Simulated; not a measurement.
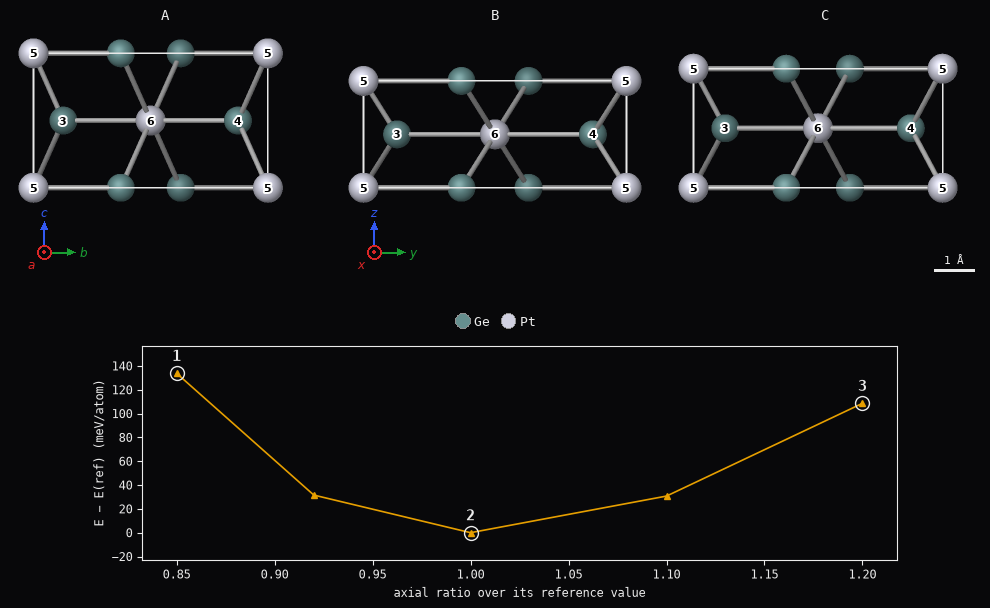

A scan of solid Ge2Pt (Pnnm): the ratio of the cell's length along z to its lengths across, counted as 1 for the reference, is changed at fixed volume (a c/a path), with the atoms kept at their fractional coordinates. x, y and z are the Cartesian axes of the input. The frames are shuffled; the numbered points of the plot belong to them. Style: ball-and-stick. Shown: the cell of the calculation, along the a axis.

The calculation used an electronic-structure code, DFT PBE, scalar-relativistic, plane waves, PAW. Set-up: plane-wave cutoff 420 eV; k-point mesh 10 × 8 × 18; occupations gaussian; smearing width 0.15 eV; no spin polarisation. Energies (free energies at the smearing named) are counted from the relaxed crystal.

Question: Which frame belongs to which numbered point?

Answer: Point 1 is frame B (the relative ratio 0.85, 133.8 meV/atom); 2 is frame C (the relative ratio 1.00, 0.0 meV/atom); 3 is frame A (the relative ratio 1.20, 108.6 meV/atom). The lowest computed point lies at the relative ratio 1.00 (0.0 meV/atom). The end points stand at 133.8 meV/atom (0.85) and 108.6 meV/atom (1.20). The distortion keeps the space group Pnnm. At the relative ratio 1.20 the cell of the drawing goes a 5.825 → 5.481 Å, b 6.273 → 5.903 Å, c 2.998 → 3.386 Å.

Timing: 5 of the runs behind this (PBE single point; inputs of 6 atoms) needed 25 to 33 s of wall time each (median 25 s), on one thread of AMD EPYC 9R45 (Zen 5). Launch command: `dft run input.yaml --threads 1 --pin off --max-ram 2560MiB --backend cpu --events-out ev --progress --plain --runs-dir out`. The hosts were shared, so the times are rough. The program was a development build.
